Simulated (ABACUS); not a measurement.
# Geometry relaxation, with input and output: Ir (part 2 of 2)

Ir (1 atom in the cell); Kohn-Sham DFT of a periodic cell, r2SCAN, SG15 ONCV 1.2 PBE, no spin polarisation (ABACUS 3.10.1); cutoff 1074.85 eV, 8×8×8 k-mesh, fermi-dirac of 0.05 eV. The structure derives from an entry of the Crystallography Open Database.

Geometry of the input (Å; fractional positions):
```
2.7091  0.0000  0.0000
1.3545  2.3461  0.0000
1.3545  0.7820  2.2119
Ir 0.0000  0.0000  0.0000
```

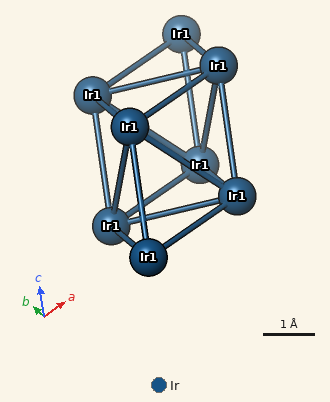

**Figure 1.** The geometry at step 1 of the log (ball-and-stick view of the cell of the calculation, seen slightly off an axis; atoms are numbered from 1 in the order of the input).

### Output, continued
```
 SETUP NONLOCAL PSEUDOPOTENTIALS IN PLANE WAVE BASIS
 Ir non-local projectors:
 projector 1 L=0
 projector 2 L=0
 projector 3 L=1
 projector 4 L=1
 projector 5 L=2
 projector 6 L=2
 projector 7 L=3
 projector 8 L=3
      TOTAL NUMBER OF NONLOCAL PROJECTORS = 32

 Init Non-Local PseudoPotential table :
 Init Non-Local-Pseudopotential done.

                                     npwx = 1158

 -------------------------------------------
 SELF-CONSISTENT
 -------------------------------------------
                                 init_chg = atomic

 PW ALGORITHM --------------- ION=   1  ELEC=   1--------------------------------
 Notice: Threshold on eigenvalues was too large.
 hsover_error=0.17 > DRHO=0.0256081
 Origin diag ethr = 0.01
 New diag ethr = 0.000150636

 Density error is 0.0217576682279
                          Error Threshold = 0.000150636135076
----------------------------------------------------------
     Energy           Rydberg                 eV
----------------------------------------------------------
 E_KohnSham     -212.4440009407      -2890.4489187107
 E_Harris       -213.4438726079      -2904.0528706537
 E_Fermi        1.9134573833         26.0339232931
----------------------------------------------------------

 PW ALGORITHM --------------- ION=   1  ELEC=   2--------------------------------

 Density error is 0.00115231694851
                          Error Threshold = 0.000127986283693
----------------------------------------------------------
     Energy           Rydberg                 eV
----------------------------------------------------------
 E_KohnSham     -212.4590116142      -2890.6531494010
 E_Harris       -212.1256063051      -2886.1169374545
 E_Fermi        1.8704777764         25.4491557411
----------------------------------------------------------

 PW ALGORITHM --------------- ION=   1  ELEC=   3--------------------------------

 Density error is 0.000104203255724
                          Error Threshold = 6.77833499122e-06
----------------------------------------------------------
     Energy           Rydberg                 eV
----------------------------------------------------------
 E_KohnSham     -212.4615292599      -2890.6874037279
 E_Harris       -212.4696520958      -2890.7979205802
 E_Fermi        1.8770850833         25.5390527640
----------------------------------------------------------

 PW ALGORITHM --------------- ION=   1  ELEC=   4--------------------------------

 Density error is 7.74086128463e-06
                          Error Threshold = 6.12960327786e-07
----------------------------------------------------------
     Energy           Rydberg                 eV
----------------------------------------------------------
 E_KohnSham     -212.4616168605      -2890.6885955953
 E_Harris       -212.4426839694      -2890.4310003976
 E_Fermi        1.8765085832         25.5312090780
----------------------------------------------------------

 PW ALGORITHM --------------- ION=   1  ELEC=   5--------------------------------

 Density error is 2.70085518131e-06
                          Error Threshold = 4.55344781449e-08
----------------------------------------------------------
     Energy           Rydberg                 eV
----------------------------------------------------------
 E_KohnSham     -212.4616226175      -2890.6886739231
 E_Harris       -212.4767844604      -2890.8949613789
 E_Fermi        1.8775368077         25.5451987894
----------------------------------------------------------

 PW ALGORITHM --------------- ION=   1  ELEC=   6--------------------------------

 Density error is 1.49079319812e-07
                          Error Threshold = 1.58873834194e-08
----------------------------------------------------------
     Energy           Rydberg                 eV
----------------------------------------------------------
 E_KohnSham     -212.4616230792      -2890.6886802056
 E_Harris       -212.4650938751      -2890.7359028058
 E_Fermi        1.8772016528         25.5406387729
----------------------------------------------------------

 PW ALGORITHM --------------- ION=   1  ELEC=   7--------------------------------

 Density error is 9.52970211035e-10
                          Error Threshold = 8.76937175367e-10
----------------------------------------------------------
     Energy           Rydberg                 eV
----------------------------------------------------------
 E_KohnSham     -212.4616231271      -2890.6886808565
 E_KS(sigma->0) -212.4611637523      -2890.6824307419
 E_Harris       -212.4617112059      -2890.6898792310
 E_band         -7.7901745593        -105.9907624214
 E_one_elec     -39.3117566264       -534.8638885086
 E_Hartree      30.2457844219        411.5150086178
 E_xc           -21.0909565518       -286.9571853753
 E_Ewald        -182.3037756211      -2480.3701153611
 E_entropy(-TS) -0.0009187496        -0.0125002293
 E_descf        0.0000000000         0.0000000000
 E_exx          0.0000000000         0.0000000000
 E_Fermi        1.8771054772         25.5393302368
----------------------------------------------------------

 charge density convergence is achieved
 final etot is -2890.6886809 eV
 EFERMI = 25.539330237 eV

 STATE ENERGY(eV) AND OCCUPATIONS    NSPIN == 1
 1/8 kpoint (Cartesian) = 0.0000 0.0000 0.0000 (1139 pws)
       1       -70.2982     0.00390625
       2       -25.5932     0.00390625
       3       -25.5932     0.00390625
       4       -25.5932     0.00390625
       5        13.7869     0.00390625
       6        21.4863     0.00390625
       7        21.4863     0.00390625
       8        21.4863     0.00390625
       9        24.1977     0.00390625
      10        24.1977     0.00390625
      11        39.6326        0.00000
      12        45.4103        0.00000
      13        45.4103        0.00000

 2/8 kpoint (Cartesian) = 0.045962 0.026536 0.018764 (1143 pws)
       1       -70.2880      0.0312500
       2       -25.7186      0.0312500
       3       -25.6103      0.0312500
       4       -25.6103      0.0312500
       5        14.4912      0.0312500
       6        21.1419      0.0312500
       7        21.7578      0.0312500
       8        21.7578      0.0312500
       9        24.0490      0.0312500
      10        24.0490      0.0312500
      11        40.7893        0.00000
      12        43.0615        0.00000
      13        46.5855        0.00000

 3/8 kpoint (Cartesian) = 0.091923 0.053072 0.037528 (1146 pws)
       1       -70.2633      0.0312500
       2       -26.0148      0.0312500
       3       -25.6515      0.0312500
       4       -25.6515      0.0312500
       5        16.1077      0.0312500
       6        20.9172      0.0312500
       7        21.9199      0.0312500
       8        21.9199      0.0312500
       9        24.4071      0.0312500
      10        24.4071      0.0312500
      11        39.5922        0.00000
      12        42.3601        0.00000
      13        49.5747        0.00000

 4/8 kpoint (Cartesian) = 0.13788 0.079608 0.056291 (1143 pws)
       1       -70.2384      0.0312500
       2       -26.3026      0.0312500
       3       -25.6924      0.0312500
       4       -25.6924      0.0312500
       5        16.9674      0.0312500
       6        21.5360      0.0312500
       7        21.5360      0.0312500
       8        22.6475      0.0312500
       9        25.6933     0.00137497
      10        25.6933     0.00137497
      11        35.7234        0.00000
      12        40.3616        0.00000
      13        47.1142        0.00000

 5/8 kpoint (Cartesian) = 0.18385 0.10614 0.075055 (1158 pws)
       1       -70.2281      0.0156250
       2       -26.4194      0.0156250
       3       -25.7092      0.0156250
       4       -25.7092      0.0156250
       5        17.0065      0.0156250
       6        21.3294      0.0156250
       7        21.3294      0.0156250
       8        24.6455      0.0156250
       9        26.4303    2.85151e-10
      10        26.4303    2.85151e-10
      11        32.9579    5.71777e-67
      12        39.4073        0.00000
      13        45.3383        0.00000

 6/8 kpoint (Cartesian) = 0.045962 0.026536 -0.037528 (1155 pws)
       1       -70.2846      0.0234375
       2       -25.7148      0.0234375
       3       -25.6386      0.0234375
       4       -25.6386      0.0234375
       5        14.7320      0.0234375
       6        20.7948      0.0234375
       7        22.0232      0.0234375
       8        22.0232      0.0234375
       9        23.4144      0.0234375
      10        24.4736      0.0234375
      11        41.2515        0.00000
      12        44.1333        0.00000
      13        45.7494        0.00000

[... levels at 2 further k points ...]

------------------------------------------------------------------------------------------
 TOTAL-FORCE (eV/Angstrom)
------------------------------------------------------------------------------------------
                       Ir1         0.0000000000         0.0000000000         0.0000000000
------------------------------------------------------------------------------------------

----------------------------------------------------------------
 TOTAL-STRESS (KBAR)
----------------------------------------------------------------
        -0.0898608577         0.0000000000         0.0000000000
         0.0000000000        -0.0898608577         0.0000000000
         0.0000000000        -0.0000000000        -0.0898608577
----------------------------------------------------------------
 TOTAL-PRESSURE: -0.089861 KBAR

 --------------------------------------------
 !FINAL_ETOT_IS -2890.6886808564900093 eV
 --------------------------------------------
```

### File opt.log
```
                Step[ FC]          Energy          fmax
BFGSLineSearch:    0[  0]    -2890.686299       0.4035
BFGSLineSearch:    1[  2]    -2890.688656       0.0437
BFGSLineSearch:    2[  3]    -2890.688681       0.0008
```

### Standard output
```
ABACUS v3.10.1

               Atomic-orbital Based Ab-initio Computation at UStc

 dft_functional readin is: MGGA_X_R2SCAN+MGGA_C_R2SCAN
 dft_functional in pseudopot file is: PBE
 Please make sure this is what you need

%%%%%%%%%%%%%%%%%%%%%%%%%%%%%%%%%%%%%%%%%%%%%%%%%%%%%%%%%%%%%%%%%%%%%%%%%%%%%%%%%%%%%%%%%%%%%%%%%%%%%%%%%
 Warning: the number of valence electrons in pseudopotential > 9 for Ir: [Xe] 4f14 5d7 6s2
 Pseudopotentials with additional electrons can yield (more) accurate outcomes, but may be less efficient.
 If you're confident that your chosen pseudopotential is appropriate, you can safely ignore this warning.
%%%%%%%%%%%%%%%%%%%%%%%%%%%%%%%%%%%%%%%%%%%%%%%%%%%%%%%%%%%%%%%%%%%%%%%%%%%%%%%%%%%%%%%%%%%%%%%%%%%%%%%%%

 UNIFORM GRID DIM        : 30 * 30 * 30
 UNIFORM GRID DIM(BIG)   : 30 * 30 * 30
func,idMGGA_X_R2SCAN 497
func,idMGGA_C_R2SCAN 498
 ---------------------------------------------------------
 Self-consistent calculations for electrons
 ---------------------------------------------------------
 SPIN    KPOINTS         PROCESSORS  THREADS
 1       29              4           4
 ---------------------------------------------------------
 Use plane wave basis
 ---------------------------------------------------------
 ELEMENT NATOM       XC
 Ir      1
 ---------------------------------------------------------
 Initial plane wave basis and FFT box
 ---------------------------------------------------------
 -------------------------------------------
 SELF-CONSISTENT :
 -------------------------------------------
 START CHARGE      : atomic
 ITER       ETOT/eV          EDIFF/eV         DRHO         DKIN
 DA1     -2.89044892e+03   0.00000000e+00   2.1758e-02   3.9463e-01
 DA2     -2.89065315e+03  -2.04230690e-01   1.1523e-03   1.4687e-01
 DA3     -2.89068740e+03  -3.42543269e-02   1.0420e-04   1.4598e-02
 DA4     -2.89068860e+03  -1.19186742e-03   7.7409e-06   4.5346e-03
 DA5     -2.89068867e+03  -7.83278444e-05   2.7009e-06   1.1905e-03
 DA6     -2.89068868e+03  -6.28249338e-06   1.4908e-07   4.0591e-04
 DA7     -2.89068868e+03  -6.50858557e-07   9.5297e-10   3.4338e-04
----------------------------------------------------------------
 TOTAL-STRESS (KBAR)
----------------------------------------------------------------
        -0.0898608577         0.0000000000         0.0000000000
         0.0000000000        -0.0898608577         0.0000000000
         0.0000000000        -0.0000000000        -0.0898608577
----------------------------------------------------------------
 TOTAL-PRESSURE: -0.089861 KBAR
```

### Trajectory as extended XYZ (Å, eV, eV/Å), 3 frames, from step=0 to step=2
```
1
Lattice="2.7091 0.0000 0.0000 1.3545 2.3461 0.0000 1.3545 0.7820 2.2119" Properties=species:S:1:pos:R:3:forces:R:3 step=0 energy=-2890.68630 pressure_GPa=4.60
Ir    0.0000    0.0000    0.0000    0.0000   0.0000   0.0000
1
Lattice="2.7208 0.0000 0.0000 1.3604 2.3563 0.0000 1.3604 0.7854 2.2215" Properties=species:S:1:pos:R:3:forces:R:3 step=1 energy=-2890.68866 pressure_GPa=-0.49
Ir    0.0000    0.0000    0.0000    0.0000   0.0000   0.0000
1
Lattice="2.7197 0.0000 0.0000 1.3598 2.3553 0.0000 1.3598 0.7851 2.2206" Properties=species:S:1:pos:R:3:forces:R:3 step=2 energy=-2890.68868 pressure_GPa=-0.01
Ir    0.0000    0.0000    0.0000    0.0000   0.0000   0.0000
```
